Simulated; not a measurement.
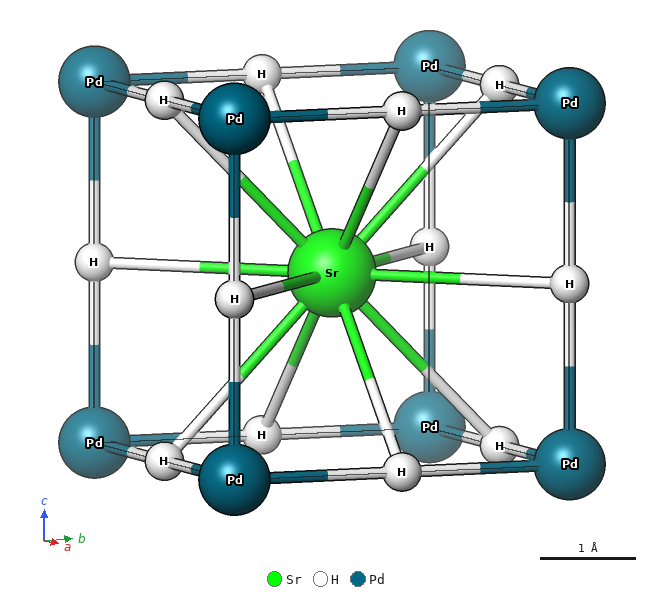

Shown here is a ball-and-stick view of the crystal, taken slightly off an axis. The edges of the conventional unit cell are marked.

Cell constants: a = 3.828 Å, b = 3.828 Å, c = 3.828 Å, α = 90.00°, β = 90.00°, γ = 90.00°.

Sticks join H–Pd up to 2.31 Å, H–Sr up to 3.04 Å (cut-off distances).

**Count the atoms and give the formula.**

SrH₃Pd. The cell holds 1 Sr, 3 H, 1 Pd, counting shared atoms by their share.

**Identify the space group.**

Pm-3m (No. 221), with Sr on 1b, H on 3d and Pd on 1a.

**Describe the connectivity.**

The bonds build a three-dimensional framework.

The initial geometry was a structure listed in the Materials Project. Earlier steps of the study may have refined or changed the cell and positions. It was set up as input for a calculation with the program.

Run time: the PBE+U single point behind this (5 atoms in its input) lasted 0.41 s of wall time on one thread (processor not recorded). The program was a development build.
